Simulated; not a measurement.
```
Hf Pd
1.0
     3.28093    0.00000    0.00000
     0.00000   10.29807    0.00000
     0.00000    0.00000    4.34850
Hf Pd
4 4
Cartesian
  0.0000 1.4676 3.2614
  1.6405 6.6166 3.2614
  0.0000 8.8305 1.0871
  1.6405 3.6815 1.0871
  0.0000 4.2310 3.2614
  1.6405 9.3800 3.2614
  0.0000 6.0671 1.0871
  1.6405 0.9181 1.0871
```

Space group Cmcm; the calculation finds a residual pressure of about 4 GPa at this fixed cell. The cell comes from a database of computed structures, not from a measurement.

These are results of an electronic-structure code, DFT PBE, scalar-relativistic, plane waves, PAW, not measurements.

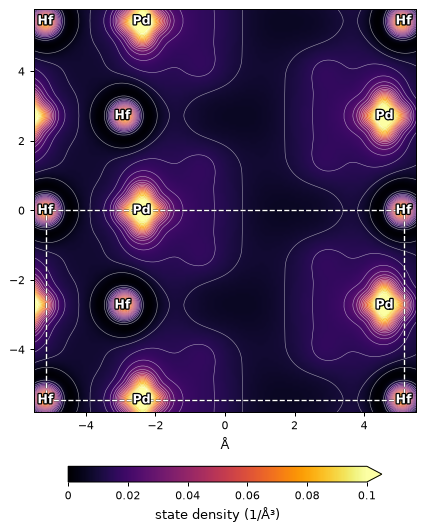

HfPd. Density of the Kohn–Sham states from −7.9 to −5.3 eV about the Fermi level (the lower third of the occupied valence band), scaled to one electron a cell: a map on the (101) plane of the conventional cell.

Core electrons are frozen (PAW), so the fields are smoothed inside the atomic spheres.

**Describe these states.**

Löwdin projections on the PAW files' atomic orbitals give Hf 6s (40 %), Pd 4d (40 %) and Hf 5d (15 %). In space (atomic cells sized by Bader volumes) the density divides as Pd about 70 % and Hf about 30 %. The two measures disagree here: the projection uses a minimal set of atomic orbitals, while the spatial cells share out diffuse density by volume.

Run times: of two timed runs behind this (inputs of 4 atoms), the shorter needed 61 s of wall time and the longer 75 s, on one thread of Arm Neoverse V2. Launch command: `dft run input.yaml --threads 1 --pin off --max-ram 2560MiB --backend cpu --events-out ev --progress --plain --runs-dir out`. The hosts were shared, so the times are rough. The program was a development build.
